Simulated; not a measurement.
**What a change does: single-point calculation on BAs**

System: BAs (2 atoms in the cell).
Method of the first run: DFT PBEsol, scalar-relativistic, plane waves, PAW, no spin polarisation.

The structure was made by swapping elements on the sites of another compound; it need not be a known phase. Text and figures count atoms from 1; the logs count them from 0 in places.

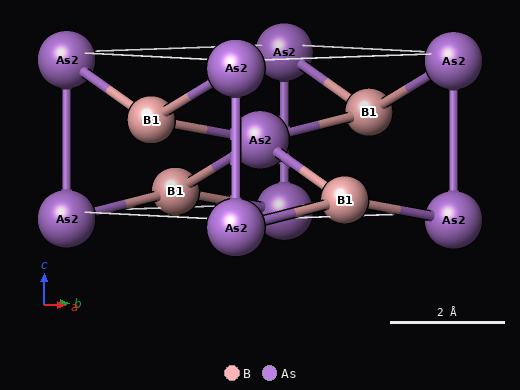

The input geometry (ball-and-stick view of the cell 2 times as large as that of the calculation, set on its symmetry axes, seen at an oblique angle; atoms are numbered from 1 in the order of the input).

Input, the first run:
```yaml
crystal:
  lattice:
    - [-2.3362283811, 2.481088588, 1.3998543193]
    - [2.3362283811, -2.481088588, 1.3998543193]
    - [2.3362283811, 2.481088588, -1.3998543193]
  atoms:
    - { symbol: B, position: [0.602063, 0.102063, 0.5] }
    - { symbol: As, position: [0.952416, 0.952416, 0.0] }
basis:
  ecutwfc: 420
kpoints:
  mp_grid: { grid: [8, 8, 8] }
hamiltonian:
  xc: pbesol
scf:
  occupations: { method: gaussian, width: 0.1 }
output:
  forces: true
  stress: true
  eigenvalues: true
```

Hardware: 1 thread of an Arm (aarch64) CPU, shared host.

Output, shortened to warnings, some set-up lines, iterations and results (the first run):
```
Basis set: ecut = 420 eV, 627 PW (Γ), exchange–correlation on 50×50×50 points (8 copies of the dense FFT grid, shifted against one another)
Symmetry: 4 space group operations
k-points: 95 of 512 (time reversal used)
Initial density: superposition of atomic densities (neutral atoms: chi_scale 0, normalization atom), corrected by the library's trained network
[...]
SCF iter   1: F=—  HF=-4962.986774 eV  |F-HF|=—  |Δ(HF+E_count)|=         —  Δρ=6.66e-3  dr2=2.38e-2  ethr=1.77e-3  ⟨swp⟩=5.0  Hψ=6119  notcnv=0
SCF iter   2: F=—  HF=-4962.983760 eV  |F-HF|=—  |Δ(HF+E_count)|=   3.01e-3  Δρ=4.69e-3  dr2=1.28e-2  ethr=1.32e-4  ⟨swp⟩=1.0  Hψ=1995  notcnv=0
SCF iter   3: F=—  HF=-4962.980492 eV  |F-HF|=—  |Δ(HF+E_count)|=   3.27e-3  Δρ=4.57e-4  dr2=3.50e-5  ethr=7.10e-5  ⟨swp⟩=1.9  Hψ=1372  notcnv=0
SCF iter   4: F=—  HF=-4962.980466 eV  |F-HF|=—  |Δ(HF+E_count)|=   2.56e-5  Δρ=2.07e-4  dr2=9.17e-6  ethr=1.94e-7  ⟨swp⟩=2.0  Hψ=2076  notcnv=0
SCF iter   5: F=—  HF=-4962.980463 eV  |F-HF|=—  |Δ(HF+E_count)|=   3.32e-6  Δρ=4.65e-5  dr2=3.04e-7  ethr=5.10e-8  ⟨swp⟩=2.0  Hψ=2051  notcnv=0
SCF iter   6: F=-4962.980463 eV  HF=-4962.980463 eV  |F-HF|=6.53e-9  |Δ(HF+E_count)|=   1.87e-7  Δρ=1.03e-5  dr2=1.74e-8  ethr=5.56e-10  ⟨swp⟩=5.4  Hψ=5405  notcnv=0
SCF 1 converged in 6 iterations: F = -4962.980463 eV  dr2 = 1.74e-8
SCF converged after 6 iterations
Free energy (F): -4962.980463 eV
Harris-Foulkes:  -4962.980463 eV  (|F-HF|=6.53e-9)
Internal energy: -4962.978162 eV  (E = F + TS)
E sigma→0 (E₀):  -4962.979312 eV
Entropy (-TS):   -0.002302 eV (-1.151 meV/atom)
Fermi energy:    8.542912 eV
--- Per-component energies (eV) ---
  E_band       = -247.661282
  E_kinetic    = 136.387288
  E_local      = -1807.981085  (includes V_loc(G=0)·N_el)
  E_nonlocal   = -654.789763
  E_hartree    = 980.506020
  E_xc         = -105.861958
  E_vxc        = -111.098645  (∫ρ·V_xc dr)
  E_paw        = -1867.956367  (= ΣΔE_a)
  E_vpaw       = 228.804439  (= ΣTr[D̂ρ^β])
  E_aug_tail   = 0.000006  (compensation charges beyond the density's cutoff)
  E_ewald      = -1644.263443
  E_core_change = 0.981140  (= ΣΔE_core)
  E_smearing   = -0.002302  (= −TS)
  E_closure    = -0.000000  (closes the sum)
  Σ components = -4962.980463   (vs F -4962.980463, Δ=0.00e0)
--- Forces (eV/Å), atoms counted from 1 ---
  atom   1  B     -0.00000000     0.00000000     0.27526841
  atom   2  As     0.00000000    -0.00000000    -0.27526954
  max |Σ_I F_I| component: 1.13e-6 eV/Å
--- Stress (GPa, compression-positive) ---
      -23.318628       0.000000       0.000000
        0.000000     -27.148985      -0.000000
        0.000000      -0.000000     -12.619537
  P = ⅓ Tr σ = -21.0291 GPa (-210.291 kbar)
```

The input of the second run differs as follows (lines with − go, lines with + come):
```diff
-  mp_grid: { grid: [8, 8, 8] }
+  mp_grid: { grid: [18, 18, 18] }
```

How does the second run compare with the first run?

The free energy of the second run is 6.7 meV per atom higher, which measures how much it depends on this numerical setting. The number of SCF iterations is the same. The irreducible k-points go from 95 to 865.

Output, shortened to warnings, some set-up lines, iterations and results (the second run):
```
Basis set: ecut = 420 eV, 627 PW (Γ), exchange–correlation on 50×50×50 points (8 copies of the dense FFT grid, shifted against one another)
Symmetry: 4 space group operations
k-points: 865 of 5832 (time reversal used)
Initial density: superposition of atomic densities (neutral atoms: chi_scale 0, normalization atom), corrected by the library's trained network
[...]
SCF iter   1: F=—  HF=-4962.971897 eV  |F-HF|=—  |Δ(HF+E_count)|=         —  Δρ=5.90e-3  dr2=1.77e-2  ethr=1.77e-3  ⟨swp⟩=5.0  Hψ=55521  notcnv=0
SCF iter   2: F=—  HF=-4962.969589 eV  |F-HF|=—  |Δ(HF+E_count)|=   2.31e-3  Δρ=4.13e-3  dr2=9.46e-3  ethr=9.84e-5  ⟨swp⟩=1.0  Hψ=18165  notcnv=0
SCF iter   3: F=—  HF=-4962.967179 eV  |F-HF|=—  |Δ(HF+E_count)|=   2.41e-3  Δρ=4.14e-4  dr2=2.94e-5  ethr=5.25e-5  ⟨swp⟩=1.9  Hψ=12535  notcnv=0
SCF iter   4: F=—  HF=-4962.967144 eV  |F-HF|=—  |Δ(HF+E_count)|=   3.44e-5  Δρ=1.91e-4  dr2=7.45e-6  ethr=1.63e-7  ⟨swp⟩=2.0  Hψ=18970  notcnv=0
SCF iter   5: F=—  HF=-4962.967141 eV  |F-HF|=—  |Δ(HF+E_count)|=   3.01e-6  Δρ=3.63e-5  dr2=2.07e-7  ethr=4.14e-8  ⟨swp⟩=2.0  Hψ=18884  notcnv=0
SCF iter   6: F=-4962.967141 eV  HF=-4962.967141 eV  |F-HF|=2.08e-8  |Δ(HF+E_count)|=   2.24e-8  Δρ=9.44e-6  dr2=1.99e-8  ethr=5.56e-10  ⟨swp⟩=5.3  Hψ=50429  notcnv=0
SCF 1 converged in 6 iterations: F = -4962.967141 eV  dr2 = 1.99e-8
SCF converged after 6 iterations
Free energy (F): -4962.967141 eV
Harris-Foulkes:  -4962.967141 eV  (|F-HF|=2.08e-8)
Internal energy: -4962.962483 eV  (E = F + TS)
E sigma→0 (E₀):  -4962.964812 eV
Entropy (-TS):   -0.004659 eV (-2.329 meV/atom)
Fermi energy:    8.613615 eV
--- Per-component energies (eV) ---
  E_band       = -247.808869
  E_kinetic    = 136.420329
  E_local      = -1807.817350  (includes V_loc(G=0)·N_el)
  E_nonlocal   = -654.808027
  E_hartree    = 980.341484
  E_xc         = -105.855448
  E_vxc        = -111.090085  (∫ρ·V_xc dr)
  E_paw        = -1867.961173  (= ΣΔE_a)
  E_vpaw       = 228.797394  (= ΣTr[D̂ρ^β])
  E_aug_tail   = 0.000006  (compensation charges beyond the density's cutoff)
  E_ewald      = -1644.263443
  E_core_change = 0.981140  (= ΣΔE_core)
  E_smearing   = -0.004659  (= −TS)
  E_closure    = 0.000000  (closes the sum)
  Σ components = -4962.967141   (vs F -4962.967141, Δ=0.00e0)
--- Forces (eV/Å), atoms counted from 1 ---
  atom   1  B     -0.00000000     0.00000000     0.28934351
  atom   2  As     0.00000000    -0.00000000    -0.28934586
  max |Σ_I F_I| component: 2.34e-6 eV/Å
--- Stress (GPa, compression-positive) ---
      -23.739291       0.000000       0.000000
        0.000000     -26.231186      -0.000000
        0.000000      -0.000000     -13.289530
  P = ⅓ Tr σ = -21.0867 GPa (-210.867 kbar)
```

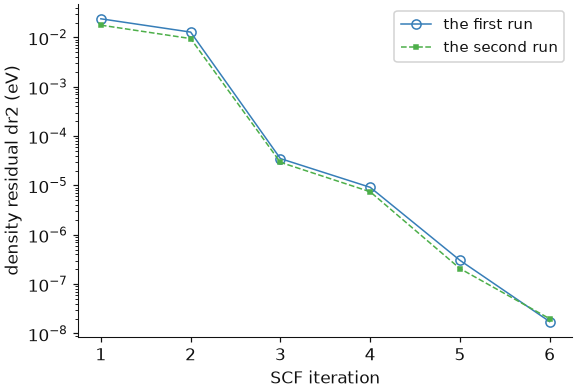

Convergence of the two runs: density residual dr2 against the SCF iteration. The first run takes 6 iterations in all, and the second run takes 6.

The two runs side by side:

| quantity | the first run | the second run |
| --- | --- | --- |
| outcome | converged | converged |
| free energy per atom (eV) | −2481.4902 | −2481.4836 |
| energy per atom, smearing taken to zero (eV) | −2481.4897 | −2481.4824 |
| gap on the mesh (eV) | 0.00 | 0.00 |
| pressure (GPa) | −21.03 | −21.09 |
| largest force (eV/Å) | 0.275 | 0.289 |
| SCF iterations | 6 | 6 |
| irreducible k-points | 95 | 865 |
| plane waves at Γ | 627 | 627 |
| wall time (shared host) | 6 s | 52 s |
